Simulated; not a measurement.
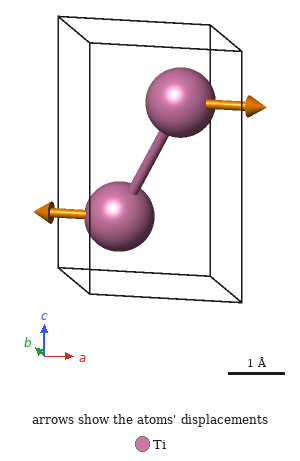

The lowest optical mode of solid Ti, space group P6₃/mmc (No. 194), at the zone centre. The orange arrows are the displacements of the atoms (eigenvector over the root of the mass), of arbitrary overall length and sign. Style: ball-and-stick. Shown: the cell of the calculation, slightly off an axis.

All numbers below come from an electronic-structure code, DFT PBEsol, scalar-relativistic, plane waves, PAW.

The input:
```yaml
crystal:
  lattice:
    - [2.9021963705, 0.0, 0.0]
    - [-1.4510981852, 2.5133757836, 0.0]
    - [0.0, 0.0, 4.6020447439]
  atoms:
    - { symbol: Ti, position: [0.3333333333, 0.6666666667, 0.25] }
    - { symbol: Ti, position: [0.6666666667, 0.3333333333, 0.75] }
basis:
  ecutwfc: 420
kpoints:
  mp_grid: { grid: [18, 18, 10] }
hamiltonian:
  xc: pbesol
scf:
  occupations: { method: fermi_dirac, width: 0.15 }
output:
  eigenvalues: true
phonons:
  method: dfpt
  eigenvectors: true
```

Run as
```bash
dft run input.yaml --threads 1 --pin off --max-ram 3072MiB --backend cpu --events-out ev --progress --plain --runs-dir out
```

The frequencies depend somewhat on the k-mesh and the smearing.

**Is the structure stable against all modes at this point?**

Yes: this softest mode has a real frequency, and so have all others here. That speaks for this wave vector alone: the rest of the zone isn't judged here. This is the E₂g mode (doubly degenerate; one member of the set is drawn) at 109 cm⁻¹, the lowest optical level, Raman-active by symmetry. All motion is along a; atoms of one kind move against one another, with no net shift of their sublattice.

Timing: the PBEsol phonon run behind this took 41 s of wall time on one thread of Intel Xeon 6975P-C (Granite Rapids), with a peak memory of 1.3 GiB. The host was shared, and the program was a development build.
